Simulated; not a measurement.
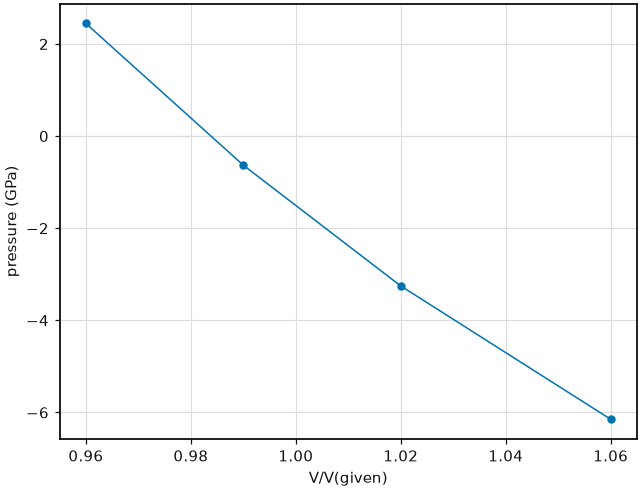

The picture above shows the pressure against V/V(given).

How it was computed, with an electronic-structure code: periodic Kohn-Sham DFT of a crystal at fixed atoms, scaled to the stated factor times the given cell; pressure positive in compression, energy less spherical unpolarised free atoms. Level: LDA.

Question: For which of these solids was it computed?
A. Si, Fd-3m (No. 227), 20.0 Å³/atom
B. MgRh, Pm-3m (No. 221), 14.9 Å³/atom
C. NaF, Fm-3m (No. 225), 12.5 Å³/atom

Answer: A, Si: pressure from −6.148 GPa to 2.444 GPa. The others give: MgRh, pressure from −10.2 GPa to 1.7 GPa; NaF, pressure from −6.541 GPa to −1.850 GPa.

For NaF, limits of the calculation: PAW files made with PBE; the volumes run don't bracket the minimum of the energy, so any equilibrium value is extrapolated.

Run times: 17 timed runs behind this (inputs of 2 atoms) needed 1.3 to 8.8 s of wall time each (median 2 s), on one thread of various Arm Neoverse and Intel Xeon processors. The hosts were shared, so the times are rough. The program was a development build.
